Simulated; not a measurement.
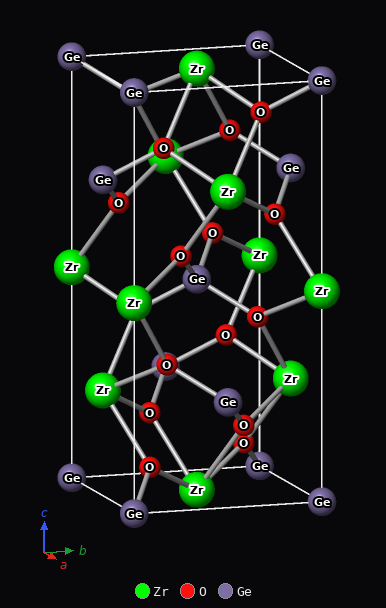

Ball-and-stick model, viewed slightly off an axis. The conventional unit cell is drawn as a box. Cell: a = 4.85 Å, b = 4.85 Å, c = 10.51 Å, α = 90.00°, β = 90.00°, γ = 90.00°.

Where the cell comes from: a structure as deposited in the Crystallography Open Database, scaled to 98.8 % of the listed volume. No relaxation was applied. It went into a calculation with the program.

Describe the crystal.

Answer. This is ZrGeO$_{4}$. It is body-centred tetragonal, space group I4_1/a (No. 88). The cell has 24 atoms, namely 4 Zr, 4 Ge, 16 O. About every Zr there are eight O at about 2.1 to 2.3 Å. O bonds to two Zr and one Ge in a distorted trigonal planar arrangement (about 2.1 to 2.3 Å to Zr, 1.8 Å to Ge). Ge is coordinated by four O in a distorted tetrahedral arrangement at about 1.8 Å. Not all metal-metal contacts are counted. The bonds build a three-dimensional framework.

The calculation used DFT, PAW plane waves, PBEsol, with plane waves to 420 eV, k-points about 0.24 Å⁻¹ apart, Fermi-Dirac smearing of 0.1 eV, no spin polarisation.

What is the electronic character?

Answer. An insulator at this level, with a gap of 4.08 eV on the k-mesh.

What charge does Bader's analysis assign to each element?

Answer. Zr +2.63 e; Ge +2.40 e; O -1.26 e.

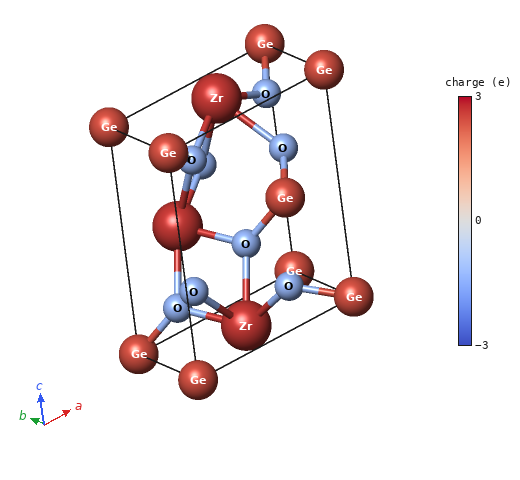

The atoms coloured by those charges. The run's cell of 12 atoms is drawn, so axes and origin can differ from the first picture.

Does the calculation find this structure at rest?

Answer. No. The largest force is 0.38 eV/Å, on O. The pressure is 3.5 GPa, so the cell would expand.

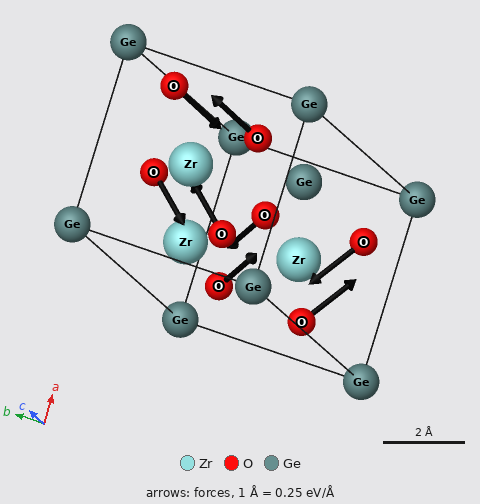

The forces as arrows. The run's cell of 12 atoms is drawn, so axes and origin can differ from the first picture.

The run behind this (12 atoms in its input) took 2.8 min of wall time on one thread (processor not recorded). The program was a development build.
